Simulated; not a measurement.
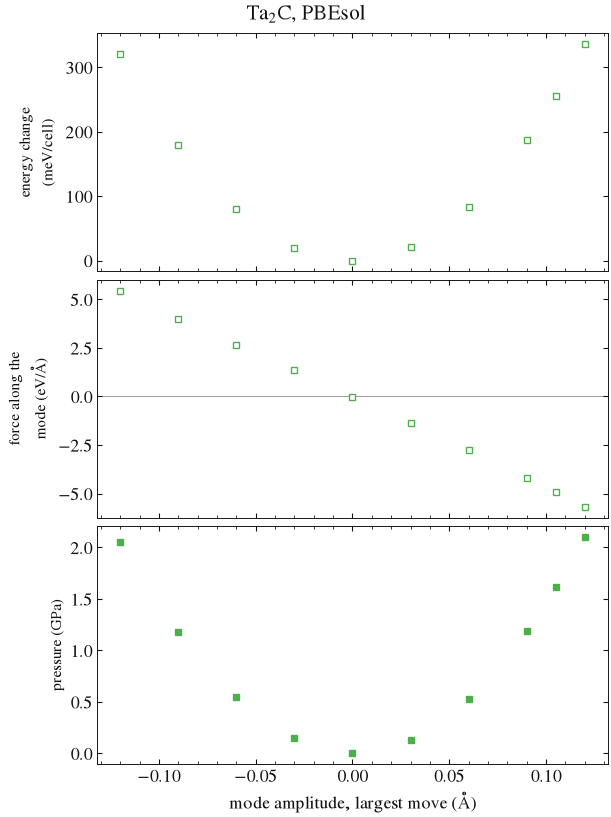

Plotted: energy change, force along the mode and pressure against mode amplitude for Ta₂C, space group P-3m1 (No. 164).

Starting cell:
```xyz
6
Lattice="-3.0953 0.0000 0.0000 0.0000 0.0000 -4.9211 0.0000 -5.3612 0.0000" Properties=species:S:1:pos:R:3 pbc="T T T"
Ta   -1.5477   -0.8935   -3.6767
Ta    0.0000   -3.5741   -3.6767
Ta    0.0000   -1.7871   -1.2444
Ta   -1.5477   -4.4677   -1.2444
C     0.0000    0.0000    0.0000
C    -1.5477   -2.6806    0.0000
```

Displacement pattern for amplitude 1 (x, y, z for each atom, in the order of the cell):
```json
{"atom": "Ta1", "x": "0.00", "y": "1.00", "z": "0.00"}
{"atom": "Ta2", "x": "0.00", "y": "1.00", "z": "0.00"}
{"atom": "Ta3", "x": "0.00", "y": "-1.00", "z": "0.00"}
{"atom": "Ta4", "x": "0.00", "y": "-1.00", "z": "0.00"}
{"atom": "C5", "x": "0.00", "y": "0.00", "z": "0.00"}
{"atom": "C6", "x": "0.00", "y": "0.00", "z": "0.00"}
```

Method: a normal mode of the cell frozen into a crystal at growing amplitude, by plane-wave density functional theory with PAW datasets, free energies less that of the undisturbed cell, pressure positive in compression; scalar-relativistic. Level: PBEsol, no spin polarisation.

- wave cutoff: 420 eV
- k mesh: 16×10×10
- occupations: Gaussian
- smearing width: 0.15 eV
- k shift: (0, 0, 0) (mesh steps)
- start: relaxed

**Does the undistorted structure sit at the bottom of the curve?**

Yes: the energy rises on both sides of the starting structure, which is therefore a minimum along this path.

**What does the force along the mode do across the range?**

It falls from 5.4 eV/Å at mode amplitude −0.120 Å to −5.7 eV/Å at 0.120 Å, and changes sign near 0.000 Å.

**How does the pressure vary with mode amplitude?**

It goes from 2.051 GPa at mode amplitude −0.120 Å to 2.104 GPa at 0.120 Å, not monotonically, with a low of 0.003 GPa at 0.000 Å.

Timing: 10 of the runs behind this (PBEsol single point; inputs of 6 atoms) needed 7.8 to 11 s of wall time each (median 7.9 s), on 2 threads of AMD EPYC 9R45 (Zen 5). Launch command: `dft run input.yaml --threads 2 --pin off --max-ram 5120MiB --backend cpu --events-out ev --progress --plain --runs-dir out`. The hosts were shared, so the times are rough. The program was a development build.
